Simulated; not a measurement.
## What a change does: single-point calculation on MoRh3

System: MoRh3 (P6₃/mmc, 8 atoms in the cell).
Method of run A: DFT with PBE, PAW plane waves, no spin polarisation.

The structure derives from an entry of the Crystallography Open Database. Text and figures count atoms from 1; the logs count them from 0 in places.

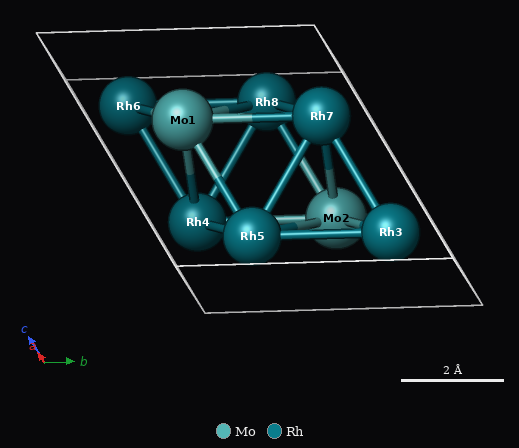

**Figure 1.** The structure as given in the input (ball-and-stick view of the reduced cell, seen at an oblique angle; atoms are numbered from 1 in the order of the input). Near neighbours in the crystal (not all of them lie inside the picture): Mo has 12 Rh at 2.73 to 2.77 Å; Rh has 4 Mo at 2.73 to 2.77 Å and 8 Rh at 2.73 to 2.78 Å.

### The input, run A
```yaml
crystal:
  lattice:
    - [2.772706, 4.802464, 0.0]
    - [-2.772706, 4.802464, 0.0]
    - [0.0, 0.0, 4.421288]
  atoms:
    - { symbol: Mo, position: [0.3333, 0.3334, 0.25] }
    - { symbol: Mo, position: [0.6666, 0.6667, 0.75] }
    - { symbol: Rh, position: [0.833, 0.833, 0.25] }
    - { symbol: Rh, position: [0.167, 0.666, 0.75] }
    - { symbol: Rh, position: [0.334, 0.833, 0.25] }
    - { symbol: Rh, position: [0.167, 0.167, 0.75] }
    - { symbol: Rh, position: [0.833, 0.334, 0.25] }
    - { symbol: Rh, position: [0.666, 0.167, 0.75] }
  symmetry: { tolerance: 0.0003 }
kpoints:
  mp_grid: { grid: [4, 4, 4], shift: [0, 0, 0] }
magnetization:
  spin_polarized: false
scf:
  occupations: { method: fermi_dirac }
hamiltonian:
  pseudopotentials: { kind: paw }
  xc: pbe
basis:
  ecutwfc: 420
output:
  forces: true
  stress: true
  eigenvalues: true
```

Command:
```bash
dft run input.yaml --threads 1 --pin off --max-ram 2560MiB --backend cpu --events-out ev --progress --plain --runs-dir out
```

Hardware: 1 thread of Intel Xeon @ 2.50GHz (Skylake/Cascade Lake), 64 GiB of memory available, shared host.

### Output, shortened to warnings, some set-up lines, iterations and results (run A)
```
Warning: the atoms were moved onto the symmetric positions of the space group found under crystal.symmetry.tolerance 3.0e-4 (fractional; no operation is sought that the atoms, as they stand in a round, miss by more than twice it, and no atom is moved by as much as it), and the run uses the moved positions. Before a round's move an operation carried an atom to 4.85e-4 Å from where it should land, …
Basis set: ecut = 420 eV, 2307 PW (Γ), exchange–correlation on 80×80×60 points (8 copies of the dense FFT grid, shifted against one another)
Symmetry: 24 space group operations
k-points: 12 of 64
Initial density: superposition of atomic densities (neutral atoms: chi_scale 0, normalization atom), corrected by the library's trained network
[...]
SCF iter   1: F=—  HF=-48331.496059 eV  |F-HF|=—  |Δ(HF+E_count)|=         —  Δρ=6.44e-3  dr2=1.50e-2  ethr=1.77e-3  ⟨swp⟩=5.2  Hψ=2925  notcnv=0
SCF iter   2: F=—  HF=-48331.505564 eV  |F-HF|=—  |Δ(HF+E_count)|=   9.51e-3  Δρ=3.63e-3  dr2=4.73e-3  ethr=1.16e-5  ⟨swp⟩=2.0  Hψ=1362  notcnv=0
SCF iter   3: F=—  HF=-48331.507754 eV  |F-HF|=—  |Δ(HF+E_count)|=   2.19e-3  Δρ=4.69e-4  dr2=2.37e-4  ethr=3.64e-6  ⟨swp⟩=2.0  Hψ=1304  notcnv=0
SCF iter   4: F=—  HF=-48331.507768 eV  |F-HF|=—  |Δ(HF+E_count)|=   1.47e-5  Δρ=1.42e-4  dr2=1.56e-5  ethr=1.83e-7  ⟨swp⟩=2.2  Hψ=1294  notcnv=0
SCF iter   5: F=—  HF=-48331.507826 eV  |F-HF|=—  |Δ(HF+E_count)|=   5.74e-5  Δρ=3.46e-5  dr2=1.07e-6  ethr=1.20e-8  ⟨swp⟩=2.3  Hψ=1584  notcnv=0
SCF iter   6: F=-48331.507826 eV  HF=-48331.507826 eV  |F-HF|=1.93e-8  |Δ(HF+E_count)|=   5.58e-8  Δρ=6.81e-6  dr2=5.21e-8  ethr=7.69e-11  ⟨swp⟩=4.1  Hψ=2967  notcnv=0
SCF 1 converged in 6 iterations: F = -48331.507826 eV  dr2 = 5.21e-8
SCF converged after 6 iterations
Free energy (F): -48331.507826 eV
Harris-Foulkes:  -48331.507826 eV  (|F-HF|=1.93e-8)
Internal energy: -48331.284848 eV  (E = F + TS)
E sigma→0 (E₀):  -48331.396337 eV
Entropy (-TS):   -0.222977 eV (-27.872 meV/atom)
Fermi energy:    21.162926 eV
--- Per-component energies (eV) ---
  E_band       = -743.715787
  E_kinetic    = 4311.190846
  E_local      = -11480.534171  (includes V_loc(G=0)·N_el)
  E_nonlocal   = 2407.512534
  E_hartree    = 4027.923358
  E_xc         = -1696.318180
  E_vxc        = -2126.642494  (∫ρ·V_xc dr)
  E_paw        = -27921.508967  (= ΣΔE_a)
  E_vpaw       = -1911.092929  (= ΣTr[D̂ρ^β])
  E_aug_tail   = 0.005302  (compensation charges beyond the density's cutoff)
  E_ewald      = -17979.555571
  E_smearing   = -0.222977  (= −TS)
  E_closure    = -0.000000  (closes the sum)
  Σ components = -48331.507826   (vs F -48331.507826, Δ=0.00e0)
--- Forces (eV/Å), atoms counted from 1 ---
  atom   1  Mo    -0.00000000    -0.00000000     0.00000000
  atom   2  Mo    -0.00000000     0.00000000     0.00000000
  atom   3  Rh     0.00000000    -0.03489454     0.00000000
  atom   4  Rh     0.03021956    -0.01744727     0.00000000
  atom   5  Rh     0.03021956     0.01744727     0.00000000
  atom   6  Rh     0.00000000     0.03489454     0.00000000
  atom   7  Rh    -0.03021956     0.01744727     0.00000000
  atom   8  Rh    -0.03021956    -0.01744727     0.00000000
  max |Σ_I F_I| component: 2.08e-17 eV/Å
--- Stress (GPa, compression-positive) ---
       -7.069775      -0.000000       0.000000
        0.000000      -7.069775       0.000000
        0.000000       0.000000      -8.037016
  P = ⅓ Tr σ = -7.3922 GPa (-73.922 kbar)
```

For run B the input was changed thus:
```diff
-  symmetry: { tolerance: 0.0003 }
+  symmetry: { detect: false }
-  mp_grid: { grid: [4, 4, 4], shift: [0, 0, 0] }
+  mp_grid: { grid: [5, 5, 5], shift: [0, 0, 0] }
+  dispersion: d4
```

How does run B compare with run A?

The total energies belong to different models, so their difference says nothing on which is more stable or more accurate. The pressure goes from −7.39 to −14.91 GPa. The largest force goes from 0.035 to 0.011 eV/Å. The SCF takes 7 iterations against 6. The irreducible k-points go from 12 to 63. On the same kind of shared host run B took about 8.9 times as long.

### Output, shortened to warnings, some set-up lines, iterations and results (run B)
```
Basis set: ecut = 420 eV, 2307 PW (Γ), exchange–correlation on 80×80×60 points (8 copies of the dense FFT grid, shifted against one another)
Symmetry: 1 space group operations
k-points: 63 of 125 (time reversal used)
Initial density: superposition of atomic densities (neutral atoms: chi_scale 0, normalization atom), corrected by the library's trained network
[...]
SCF iter   1: F=—  HF=-48337.510759 eV  |F-HF|=—  |Δ(HF+E_count)|=         —  Δρ=6.63e-3  dr2=1.24e-2  ethr=1.77e-3  ⟨swp⟩=5.5  Hψ=15484  notcnv=0
SCF iter   2: F=—  HF=-48337.519526 eV  |F-HF|=—  |Δ(HF+E_count)|=   8.77e-3  Δρ=3.67e-3  dr2=4.03e-3  ethr=9.52e-6  ⟨swp⟩=2.0  Hψ=6778  notcnv=0
SCF iter   3: F=—  HF=-48337.521865 eV  |F-HF|=—  |Δ(HF+E_count)|=   2.34e-3  Δρ=4.94e-4  dr2=2.21e-4  ethr=3.10e-6  ⟨swp⟩=2.0  Hψ=6883  notcnv=0
SCF iter   4: F=—  HF=-48337.521894 eV  |F-HF|=—  |Δ(HF+E_count)|=   2.94e-5  Δρ=1.21e-4  dr2=1.21e-5  ethr=1.70e-7  ⟨swp⟩=1.0  Hψ=4914  notcnv=0
SCF iter   5: F=—  HF=-48337.521956 eV  |F-HF|=—  |Δ(HF+E_count)|=   6.20e-5  Δρ=3.14e-5  dr2=5.93e-7  ethr=9.28e-9  ⟨swp⟩=2.4  Hψ=7230  notcnv=0
SCF iter   6: F=—  HF=-48337.521956 eV  |F-HF|=—  |Δ(HF+E_count)|=   1.03e-8  Δρ=9.76e-6  dr2=1.17e-7  ethr=7.69e-11  ⟨swp⟩=4.1  Hψ=15727  notcnv=0
SCF iter   7: F=-48337.521956 eV  HF=-48337.521956 eV  |F-HF|=2.36e-9  |Δ(HF+E_count)|=   1.01e-9  Δρ=2.68e-6  dr2=4.76e-9  ethr=7.69e-11  ⟨swp⟩=3.0  Hψ=13484  notcnv=0
SCF 1 converged in 7 iterations: F = -48337.521956 eV  dr2 = 4.76e-9
SCF converged after 7 iterations
Free energy (F): -48337.521956 eV
Harris-Foulkes:  -48337.521956 eV  (|F-HF|=2.36e-9)
Internal energy: -48337.290992 eV  (E = F + TS)
E sigma→0 (E₀):  -48337.406474 eV
Entropy (-TS):   -0.230964 eV (-28.870 meV/atom)
Fermi energy:    21.226978 eV
--- Per-component energies (eV) ---
  E_band       = -742.726357
  E_kinetic    = 4311.656241
  E_local      = -11482.190386  (includes V_loc(G=0)·N_el)
  E_nonlocal   = 2407.905212
  E_hartree    = 4028.978559
  E_xc         = -1696.326527
  E_vxc        = -2126.652158  (∫ρ·V_xc dr)
  E_paw        = -27921.714218  (= ΣΔE_a)
  E_vpaw       = -1911.405084  (= ΣTr[D̂ρ^β])
  E_aug_tail   = 0.005304  (compensation charges beyond the density's cutoff)
  E_ewald      = -17979.555490
  E_disp       = -6.049687  (pairwise vdW)
  E_smearing   = -0.230964  (= −TS)
  E_closure    = 0.000000  (closes the sum)
  Σ components = -48337.521956   (vs F -48337.521956, Δ=0.00e0)
--- Forces (eV/Å), atoms counted from 1 ---
  atom   1  Mo     0.00225202    -0.00113484    -0.00000005
  atom   2  Mo     0.00225200     0.00113487     0.00000005
  atom   3  Rh    -0.00078954    -0.01092231     0.00000010
  atom   4  Rh     0.00825644    -0.00530724     0.00000000
  atom   5  Rh     0.00825621     0.00530716    -0.00000006
  atom   6  Rh    -0.00078939     0.01092244    -0.00000005
  atom   7  Rh    -0.00971921     0.00523991    -0.00000004
  atom   8  Rh    -0.00971897    -0.00523994     0.00000006
  max |Σ_I F_I| component: 4.42e-7 eV/Å
--- Stress (GPa, compression-positive) ---
      -14.298582      -0.000000      -0.000000
       -0.000000     -14.298782      -0.000000
       -0.000000      -0.000000     -16.136757
  P = ⅓ Tr σ = -14.9114 GPa (-149.114 kbar)
```

### The two runs side by side

```tsv
quantity	run A	run B
outcome	converged	converged
free energy per atom (eV)	−6041.4385	−6042.1902
energy per atom, smearing taken to zero (eV)	−6041.4245	−6042.1758
pressure (GPa)	−7.39	−14.91
largest force (eV/Å)	0.035	0.011
SCF iterations	6	7
irreducible k-points	12	63
plane waves at Γ	2307	2307
wall time (shared host)	4.8 s	43 s
```

For run A: Warnings: the structure was made exactly symmetric. The cell is under a tension of 7.4 GPa at this level, so it is not at its volume of zero pressure. For run B: The cell is under a tension of 14.9 GPa at this level, so it is not at its volume of zero pressure.
